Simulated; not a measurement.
## Geometry relaxation, with input and output: Si$_{16}$PC$_{15}$ (part 1 of 3)

The run: geometry relaxation of Si$_{16}$PC$_{15}$ (defect cell, 32 atoms in the cell). Method and program: DFT PBE, scalar-relativistic, plane waves, PAW, spin-polarised.

The structure derives from a Materials Project entry. It belongs to a series of runs on one base structure; here: P_C, charge +0, atoms relaxed at the host's cell.

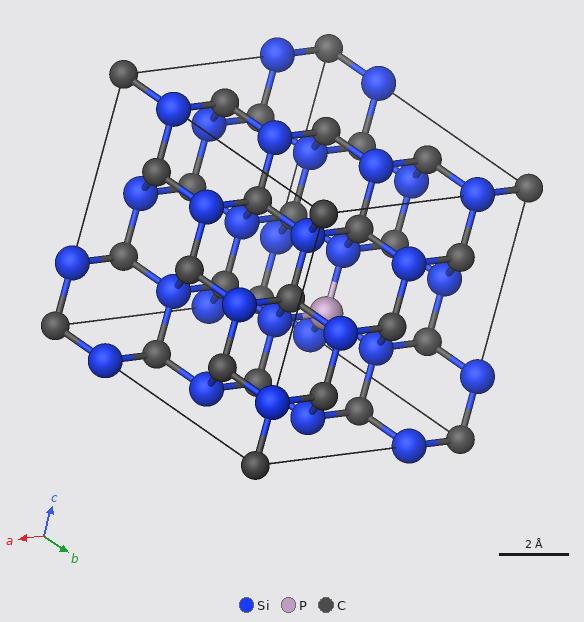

**Figure 1.** The structure as given in the input (ball-and-stick view of the cell of the calculation, seen at an oblique angle). Near neighbours in the crystal (not all of them lie inside the picture): Si has 3 C at 1.90 Å and 1 P at 1.90 Å; Si has 4 C at 1.90 Å; P has 4 Si at 1.90 Å; C has 4 Si at 1.90 Å.

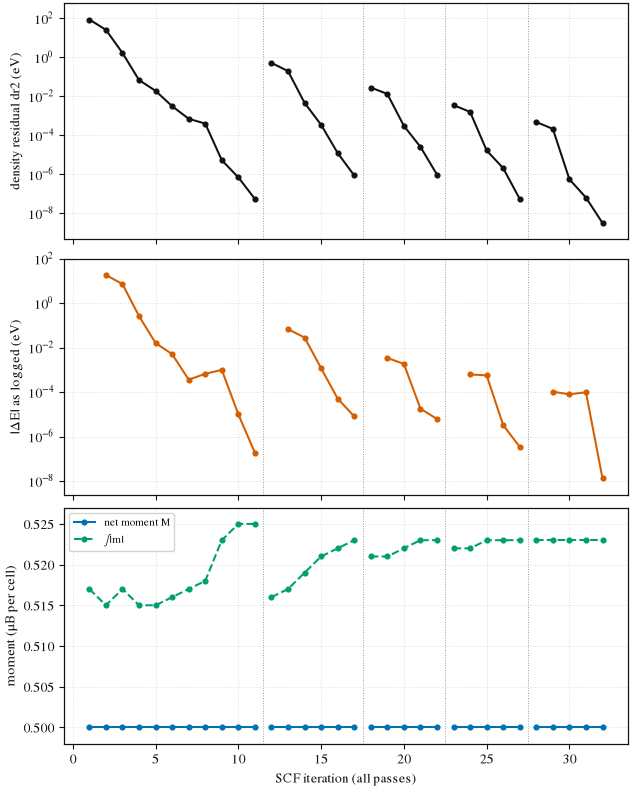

**Figure 2.** Convergence of the self-consistent field: density residual dr2, size of the energy change and magnetic moment against the SCF iteration. The dotted lines part the SCF passes of the relaxation: geometry steps, rejected trials and re-solves on a re-selected basis. The 5 passes take 5 to 11 iterations each, 32 in all. The net moment stays at 0.5 μB per cell.

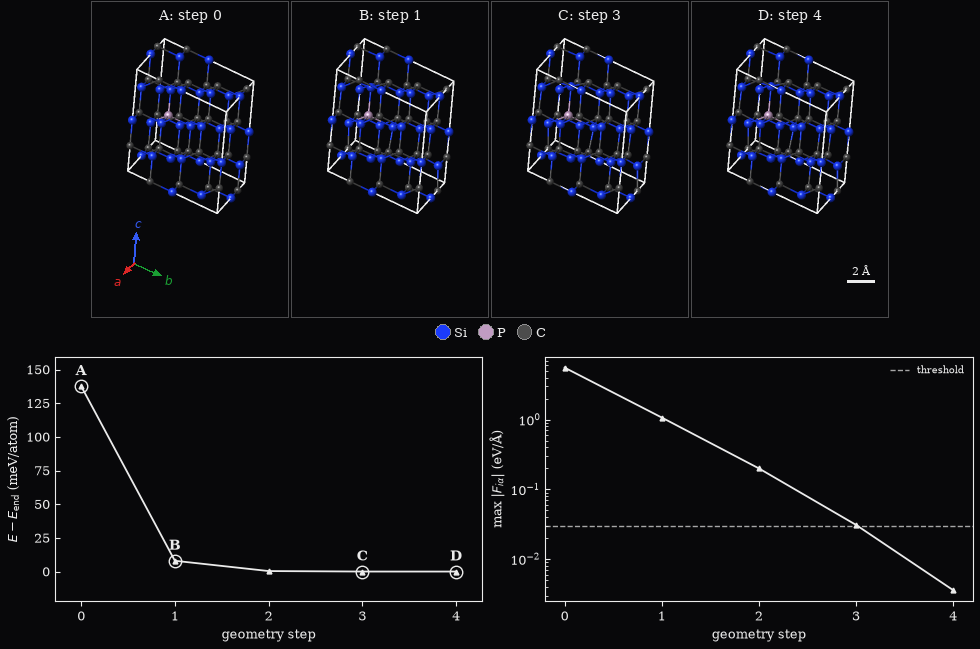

**Figure 3.** Frames of the relaxation (ball-and-stick view of the cell of the calculation (origin shifted), seen slightly off an axis) above the curves, on which the letters mark them (the first geometry is step 0 here and step 1 in the log).

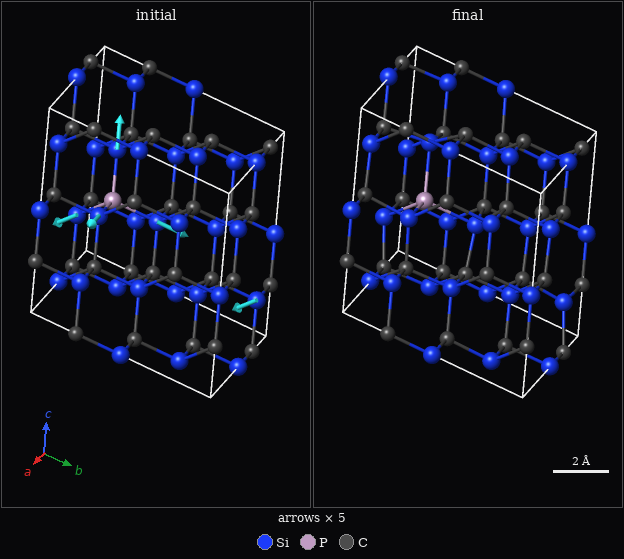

**Figure 4.** Before (left) and after (right) the relaxation, at one scale (ball-and-stick view of the cell of the calculation (origin shifted), seen slightly off an axis). The teal arrows give the displacements, magnified 5 times. The largest moves, 0.26 Å, are those of Si1, Si3, Si4 and Si12. By element the largest moves are Si 0.26 Å, C 0.05 Å. P stays in place. The lattice vectors keep their values. Distances before and after: Si12–P17 1.896 → 2.159 Å, Si12–C21 1.896 → 1.861 Å, Si10–C22 1.896 → 1.876 Å. Among the angles that change: Si4–C31–Si7 109.5° → 102.1°, P17–Si12–C21 109.5° → 102.6°, C21–Si12–C28 109.5° → 115.4°. Over 4 geometry steps the energy falls by 138 meV per atom. Largest force component: 5.6 eV/Å at the start, 0.0036 eV/Å at the end. (Atoms are counted from 1 in the order of the input.)

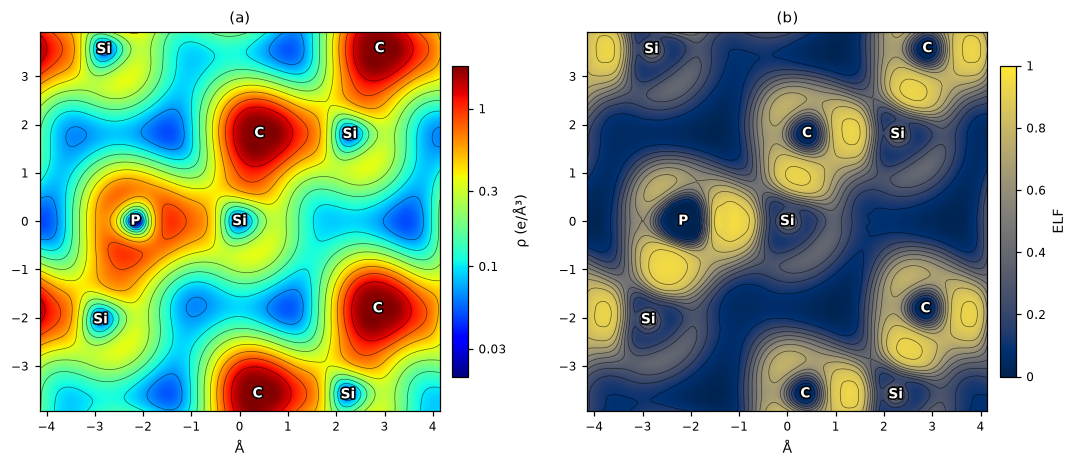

**Figure 5.** (a) valence charge density (pseudo); (b) ELF on the (101̄) plane of the calculation cell. The section cuts through Si, P and C sites. Si–P (2.16 Å): ρ is about 0.8 e/Å³ halfway; the ELF peaks at about 0.95 between the atoms (a covalent bond). Away from the nuclei the density in this plane falls to 0.05 e/Å³ at its lowest. In a PAW calculation such maps are meaningful between the atoms, not at the nuclei.

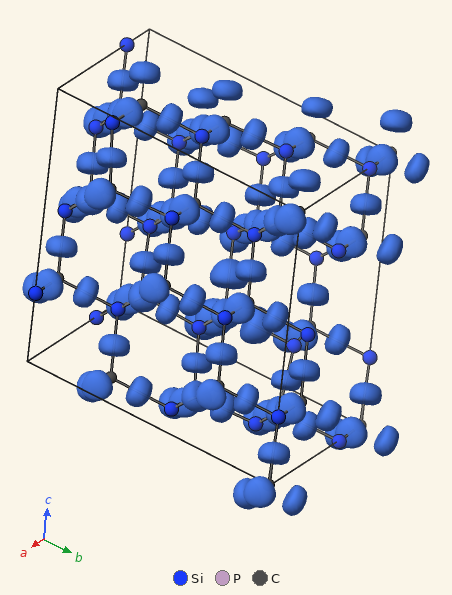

**Figure 6.** Isosurface of the electron localisation function at 0.85 (blue), seen slightly off an axis. Core shells and regions of very low density are left out. Sticks mark near contacts. The outline is the calculation cell. The ELF exceeds this value in 60 regions between bonded C–Si atoms (shared pairs) and four regions between bonded P–Si atoms (shared pairs), counted in one cell of 32 atoms.  Values along the shortest contacts: Si–C (1.86 Å): the ELF peaks at about 0.95 between the atoms, which marks a shared electron pair. Si–P (2.16 Å): the ELF peaks at about 0.95 between the atoms, which marks localised, shared-pair bonding.

The input that produced these results follows, with the program's output.

## Input file
```yaml
crystal:
  lattice:
    - [-4.3797259396, -4.3797259396, 4.3797259396]
    - [4.3797259396, -4.3797259396, -4.3797259396]
    - [4.3797259396, 4.3797259396, 4.3797259396]
  atoms:
    - { symbol: Si, position: [0.25, 0.75, 0.25], spin: 0.2 }
    - { symbol: Si, position: [0.0, 0.75, 0.5] }
    - { symbol: Si, position: [0.5, 0.5, 0.25], spin: 0.2 }
    - { symbol: Si, position: [0.25, 0.5, 0.5], spin: 0.2 }
    - { symbol: Si, position: [0.0, 0.5, 0.75] }
    - { symbol: Si, position: [0.75, 0.75, 0.75] }
    - { symbol: Si, position: [0.5, 0.75, 0.0] }
    - { symbol: Si, position: [0.0, 0.0, 0.25] }
    - { symbol: Si, position: [0.75, 0.25, 0.25] }
    - { symbol: Si, position: [0.5, 0.25, 0.5] }
    - { symbol: Si, position: [0.25, 0.25, 0.75] }
    - { symbol: Si, position: [0.0, 0.25, 0.0], spin: 0.2 }
    - { symbol: Si, position: [0.75, 0.5, 0.0] }
    - { symbol: Si, position: [0.75, 0.0, 0.5] }
    - { symbol: Si, position: [0.5, 0.0, 0.75] }
    - { symbol: Si, position: [0.25, 0.0, 0.0] }
    - { symbol: P, position: [0.25, 0.5, 0.25], spin: 0.2 }
    - { symbol: C, position: [0.0, 0.5, 0.5] }
    - { symbol: C, position: [0.5, 0.25, 0.25] }
    - { symbol: C, position: [0.25, 0.25, 0.5] }
    - { symbol: C, position: [0.0, 0.25, 0.75] }
    - { symbol: C, position: [0.75, 0.5, 0.75] }
    - { symbol: C, position: [0.5, 0.5, 0.0] }
    - { symbol: C, position: [1.0, 0.75, 0.25] }
    - { symbol: C, position: [0.75, 0.0, 0.25] }
    - { symbol: C, position: [0.5, 0.0, 0.5] }
    - { symbol: C, position: [0.25, 0.0, 0.75] }
    - { symbol: C, position: [0.0, 0.0, 0.0] }
    - { symbol: C, position: [0.75, 0.25, 0.0] }
    - { symbol: C, position: [0.75, 0.75, 0.5] }
    - { symbol: C, position: [0.5, 0.75, 0.75] }
    - { symbol: C, position: [0.25, 0.75, 0.0] }
  host:
    lattice:
      - [0.0, 2.1898629698, 2.1898629698]
      - [2.1898629698, 0.0, 2.1898629698]
      - [2.1898629698, 2.1898629698, 0.0]
    atoms:
      - { symbol: Si, position: [0.25, 0.25, 0.25] }
      - { symbol: C, position: [0.0, 0.0, 0.0] }
basis:
  ecutwfc: 420
  xc_grid: 2
kpoints:
  mp_grid: { grid: [2, 2, 2], shift: [0.5, 0.5, 0.5] }
hamiltonian:
  xc: pbe
scf:
  occupations: { method: gaussian, width: 0.02 }
  lower_state_search: "off"
output:
  forces: true
  stress: false
  eigenvalues: true
  populations: true
  charged_corrections:
    defect_position: [0.25, 0.5, 0.25]
    epsilon: [[10.3875, 0.0, 0.0], [0.0, 10.3875, 0.0], [0.0, 0.0, 10.3875]]
  write_density: true
  write_potential: true
  elf: true
  volumetric_format: npy
magnetization:
  spin_polarized: true
relax:
  adjacent_minimum: "off"
  f_tol: 0.03
  max_steps: 40
```

Launched with:
```bash
dft run input.yaml --threads 8 --pin off --max-ram 16384MiB --backend cpu --events-out ev --progress --plain --runs-dir out
```

## What the program printed
```
Engine: dft, aarch64-unknown-linux-gnu
Pseudopotentials: kind: paw
Pseudopotential: Si, paw, valence charge 4, recommended cutoff 420 eV (normal), Si.paw
Pseudopotential: P, paw, valence charge 5, recommended cutoff 420 eV (normal), P.paw
Pseudopotential: C, paw, valence charge 4, recommended cutoff 420 eV (normal), C.paw
Functional definition: PBE
  parameter kappa = 0.804
  parameter beta = 0.06672455060314922
  exchange = pbe_x(kappa = kappa, mu = beta*pi^2/3)
  correlation = pbe_c(beta = beta)
Crystal: 32 atoms, lattice volume = 336.048 Å³
Basis set: ecut = 420 eV, 6603 PW (Γ), exchange–correlation on 108×108×108 points (8 copies of the dense FFT grid, shifted against one another)
Bands: 97, of which v1, the nominal top of the filled ones, is band 65 counted from 1 (64 counted from 0)
Symmetry: 24 space group operations
Space group: I-43m (ITA 217), of the structure as read, at distance tolerance 7.0e-5 Å
Magnetic group: BNS 217.78 (UNI 1580), of the structure as read, at distance tolerance 7.0e-5 Å
k-points: 2 of 8 (time reversal used)
Non-local potential: Si, projectors of the file, l = 0: 2, l = 1: 2, l = 2: 2
Non-local potential: P, projectors of the file, l = 0: 2, l = 1: 2, l = 2: 2
Non-local potential: C, projectors of the file, l = 0: 2, l = 1: 2, l = 2: 1
PAW form: soft (Blöchl's): semilocal exchange-correlation on the pseudo side does not see the compensation charge
PAW one-centre angular grid: Si, 110 points (default); XC on 64 Gauss nodes
PAW one-centre angular grid: P, 110 points (default); XC on 64 Gauss nodes
PAW one-centre angular grid: C, 110 points (default); XC on 64 Gauss nodes
Initial density: superposition of atomic densities (chi_scale 0.1, normalization cell)
Starting moments: Σ|m| = 1 μB on 5 of 32 sites
Initial wavefunctions: pseudopotential atomic-orbital guess
Functional: x = pbe(κ = 0.804, μ = 0.2195149727645171), c = pbe(β = 0.06672455060314922)
SCF iter   1: F=—  HF=-14718.636579 eV  |F-HF|=—  |Δ(HF+E_count)|=         —  Δρ=7.30e-2 (↑7.26e-2 ↓7.30e-2)  dr2=8.74e1  dr2_m=1.74e-2  M=0.500 μB ∫|m|=0.517 μB  β_m=0.30  ethr=3.10e-3  ⟨swp⟩=7.0  Hψ=1926  notcnv=0  defer=36
preconditioner: auto → Resta (q_TF=auto, 2.326 Å⁻¹)  ε∞=4.3  [insulator: Δε(μ)=0.080 eV  Ē_g=12.625 eV  σ=0.020 eV  W_gap=0.67  n_scr=78 (ndim 8)  ℏωp=23.0 eV  f_vac=0.000  D(μ)=19.28/eV (n_scr^D=200)  ε∞_Penn≈4.3]
spin=Collinear: Resta preconditioning applied to the charge; magnetization (m = ρ↑ − ρ↓) channel mixes plain (no charge-response kernel on spin).
SCF iter   2: F=—  HF=-14700.036975 eV  |F-HF|=—  |Δ(HF+E_count)|=    1.86e1  Δρ=4.05e-2 (↑4.00e-2 ↓4.05e-2)  dr2=2.60e1  dr2_m=9.14e-3  M=0.500 μB ∫|m|=0.515 μB  β_m=0.30  ethr=3.10e-3  ⟨swp⟩=3.0  Hψ=749  notcnv=0  defer=106
SCF iter   3: F=—  HF=-14692.823686 eV  |F-HF|=—  |Δ(HF+E_count)|=    7.21e0  Δρ=1.48e-2 (↑1.41e-2 ↓1.48e-2)  dr2=1.69e0  dr2_m=4.84e-3  M=0.500 μB ∫|m|=0.517 μB  β_m=0.30  ethr=3.10e-3  ⟨swp⟩=3.0  Hψ=627  notcnv=0  defer=106
SCF iter   4: F=—  HF=-14692.562084 eV  |F-HF|=—  |Δ(HF+E_count)|=   2.62e-1  Δρ=2.86e-3 (↑2.70e-3 ↓2.86e-3)  dr2=6.91e-2  dr2_m=2.84e-3  M=0.500 μB ∫|m|=0.515 μB  β_m=0.30  ethr=1.31e-3  ⟨swp⟩=2.5  Hψ=475  notcnv=0  defer=106
SCF iter   5: F=—  HF=-14692.578181 eV  |F-HF|=—  |Δ(HF+E_count)|=   1.61e-2  Δρ=1.56e-3 (↑1.56e-3 ↓1.34e-3)  dr2=1.93e-2  dr2_m=1.57e-3  M=0.500 μB ∫|m|=0.515 μB  β_m=0.30  ethr=5.36e-5  ⟨swp⟩=3.2  Hψ=566  notcnv=0  defer=106
SCF iter   6: F=—  HF=-14692.583290 eV  |F-HF|=—  |Δ(HF+E_count)|=   5.11e-3  Δρ=7.55e-4 (↑4.32e-4 ↓7.55e-4)  dr2=3.14e-3  dr2_m=8.25e-4  M=0.500 μB ∫|m|=0.516 μB  β_m=0.30  ethr=1.49e-5  ⟨swp⟩=3.2  Hψ=586  notcnv=0  defer=106
SCF iter   7: F=—  HF=-14692.583653 eV  |F-HF|=—  |Δ(HF+E_count)|=   3.63e-4  Δρ=5.18e-4 (↑5.02e-4 ↓5.18e-4)  dr2=7.15e-4  dr2_m=4.68e-4  M=0.500 μB ∫|m|=0.517 μB  β_m=0.30  ethr=2.43e-6  ⟨swp⟩=2.2  Hψ=611  notcnv=0  defer=106
Mixer restart at iter 7: flushing history
spin-set hold released at iteration 7 (site moments contracting): the magnetisation degrees of freedom join the quasi-Newton model from the next iteration; the mixer history was flushed
SCF iter   8: F=—  HF=-14692.584316 eV  |F-HF|=—  |Δ(HF+E_count)|=   6.63e-4  Δρ=3.87e-4 (↑3.78e-4 ↓3.87e-4)  dr2=4.03e-4  dr2_m=2.61e-4  M=0.500 μB ∫|m|=0.518 μB  β_m=0.65  ethr=5.54e-7  ⟨swp⟩=2.0  Hψ=294  notcnv=0  defer=106
SCF iter   9: F=—  HF=-14692.585320 eV  |F-HF|=—  |Δ(HF+E_count)|=   1.00e-3  Δρ=3.05e-5 (↑2.97e-5 ↓3.05e-5)  dr2=5.36e-6  dr2_m=1.48e-6  M=0.500 μB ∫|m|=0.523 μB  β_m=0.82  ethr=3.13e-7  ⟨swp⟩=2.0  Hψ=540  notcnv=0  defer=106
iter 10 did not close the SCF: its close was put off for a magnetic moment that had not settled (scf_convergence_deferred on its scf_iter line)
SCF iter  10: F=-14692.585330 eV  HF=-14692.585330 eV  |F-HF|=7.87e-8  |Δ(HF+E_count)|=   9.94e-6  Δρ=8.97e-6 (↑7.14e-6 ↓8.97e-6)  dr2=7.03e-7  dr2_m=8.06e-8  M=0.500 μB ∫|m|=0.525 μB  β_m=0.84  ethr=4.15e-9  ⟨swp⟩=22.0  Hψ=4080  notcnv=0
SCF iter  11: F=-14692.585331 eV  HF=-14692.585331 eV  |F-HF|=5.62e-9  |Δ(HF+E_count)|=   1.85e-7  Δρ=3.22e-6 (↑3.22e-6 ↓2.33e-6)  dr2=5.54e-8  dr2_m=9.06e-9  M=0.500 μB ∫|m|=0.525 μB  ethr=5.45e-10  ⟨swp⟩=7.0  Hψ=2250  notcnv=0
SCF 1 converged in 11 iterations: F = -14692.585331 eV  dr2 = 5.54e-8
  greatest PAW one-centre occupation: 0.831 electrons in one spin orbital (limit 2), on the P atom at site 16 (counted from 0), in its partial waves of l = 0
relax step   1: F+E_penalty+E_count = -14692.58533059 eV  Δ(F+E_penalty+E_count) = +0.000e0 eV  max|allowed force component| = 5.580e0 eV/Å  Δτ_max = 0.0000 Å  (11 SCF iters, dr2 threshold 2.25e-5 eV, accepted)
Initial density: handed on by an earlier stage of this run
Starting moments: Σ|m| = 1 μB on 5 of 32 sites; this step starts from the density that it was given
Initial wavefunctions: those handed on with the density
iter 1 solved again at ethr=4.04e-4 eV; its pass at ethr=3.10e-3 eV (dr2=5.21e-1 eV) is discarded
```

The PBE relaxation behind this (32 atoms in its input) took 20 s of wall time on 8 threads of Arm Neoverse V1, with a peak memory of 0.96 GiB. The machine was shared with other jobs. The program was a development build.
